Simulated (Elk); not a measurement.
# A series of single points on Ag

System: Ag (R-3m, 3 atoms in the cell).
Method: Kohn-Sham DFT of a periodic cell, PBEsol, APW+lo converged, no spin polarisation (Elk 11.2.3 (patched build)).

The 7 runs differ only in the geometry, by an even scaling of the cell at fixed fractional positions. The structure derives from a Materials Project entry.

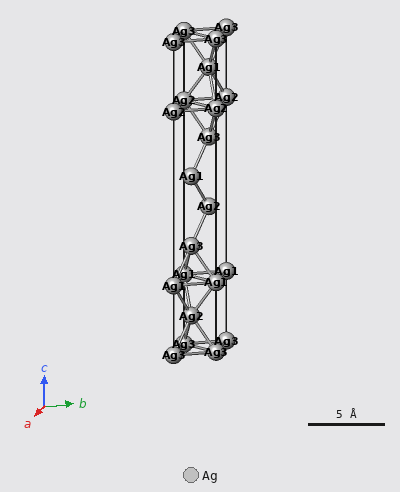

Figure 1. The structure of run 4 (ball-and-stick view of the cell 3 times as large as that of the calculation, set on its symmetry axes, seen slightly off an axis; atoms are numbered from 1 in the order of the input). An atom can appear more than once, as a periodic image.

**Input of run 4**
```
tasks
  0

xctype
  22

rgkmax
  10.0

gmaxvr
  20.0

lmaxapw
  10

lmaxo
  10

nrmtscf
  1.5

nxlo
  2

lorbcnd
  .true.

nempty
  8

epspot
  1e-06

epsengy
  1e-05

maxscl
  120

stype
  3

swidth
  0.001837466

tforce
  .true.

sppath
  './'

avec
  2.78365570729 1.60714437201 13.61481532379
  -2.78365570729 1.60714437201 13.61481532379
  0.00000000000 -3.21428874384 13.61481532379

atoms
  1
  'Ag.in'
  3
  0.2222810000 0.2222810000 0.2222810000   0.000 0.000 0.000
  0.7777190000 0.7777190000 0.7777190000   0.000 0.000 0.000
  0.0000000000 0.0000000000 0.0000000000   0.000 0.000 0.000

ngridk
  10 10 10
```

Command:
```bash
OMP_NUM_THREADS=4 elk
```

Run 2 has the same physical settings and fractional positions; its lattice vectors (Å) are:
```
   1.453139    0.838970    7.107278
  -1.453139    0.838970    7.107278
   0.000000   -1.677940    7.107278
```

**Results, with one run withheld**

| run | volume per atom (Å³) | free energy per atom, from the lowest run given (meV) |
| --- | --- | --- |
| 1 | 16.968 | 0.00 |
| 2 | 17.330 | ? |
| 3 | 17.691 | 17.38 |
| 4 | 18.052 | 32.10 |
| 5 | 18.413 | 50.08 |
| 6 | 18.774 | 70.91 |
| 7 | 19.135 | 94.18 |

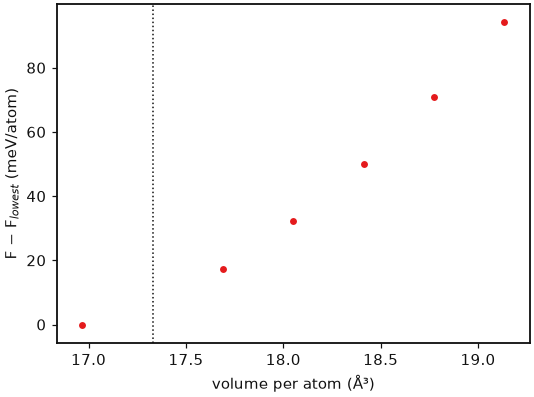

Figure 2. Free energy per atom of the runs given; the dotted line marks run 2.

Fit the runs given and predict run 2.

A cubic polynomial in V^(−2/3) (the Birch–Murnaghan form), fitted to the 6 runs given, misses them by at most 0.01 meV per atom. With x = V^(−2/3) − 0.14480 Å⁻², it reads F = 36.61 − 9006.1 x + 5.0601e+05 x² + 3.0192e+06 x³ (meV per atom). At run 2 it gives 6.50 meV per atom, and the run itself gives 6.48. The fit has no minimum inside this range.

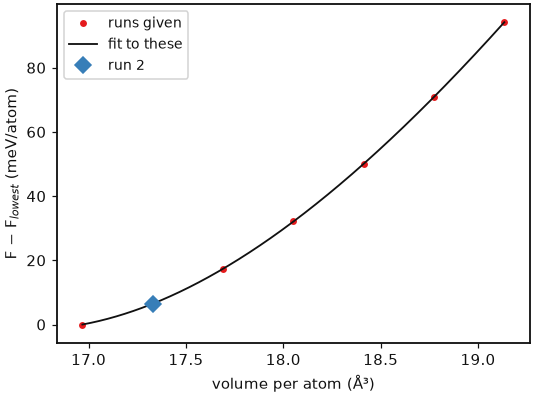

Figure 3. The fit and the withheld run.

**End of the output (run 2)**
```
[...]
 interstitial                :    3.057587245
 muffin-tins (core leakage)
  species : 1 (Ag)
   atom 1                    :    45.98084691     ( -0.1153536740E-05)
   atom 2                    :    45.98084691     ( -0.1153536740E-05)
   atom 3                    :    45.98071893     ( -0.1153537596E-05)
 total in muffin-tins        :    137.9424128
 total calculated charge     :    141.0000064
 total charge                :    141.0000000
 error                       :   0.6444173835E-05

┌──────────────────────────────┐
│ Self-consistent loop stopped │
└──────────────────────────────┘

Wrote STATE.OUT

Warning : forces can be off the total's slope at a low rgkmax or by a GGA

Forces :
 species :    1 (Ag)
  atom :    1
   Hellmann-Feynman          :    -0.00000000    0.00000000    0.00432807
   IBS                       :     0.00000000   -0.00000000   -0.00426189
   total force               :    -0.00000000    0.00000000    0.00006619
   total magnitude           :     0.00006619
  atom :    2
   Hellmann-Feynman          :     0.00000000   -0.00000000   -0.00432807
   IBS                       :    -0.00000000    0.00000000    0.00426189
   total force               :     0.00000000   -0.00000000   -0.00006619
   total magnitude           :     0.00006619
  atom :    3
   Hellmann-Feynman          :     0.00000000    0.00000000   -0.00000000
   IBS                       :     0.00000000    0.00000000    0.00000000
   total force               :     0.00000000    0.00000000    0.00000000
   total magnitude           :     0.00000000
```

The program warns: forces can be off the total's slope: 2 to 8 per cent in diamond at rgkmax 7 and under, 4e-4 Ha/bohr in iron by PBE: check them with a larger rgkmax.

Time and hardware: 7 timed runs behind this (PBEsol equation of state; inputs of 3 atoms) took 4.2 to 4.6 min of wall time each (median 4.5 min), on 4 threads of Arm Neoverse V1. The hosts were shared, so the times are rough.
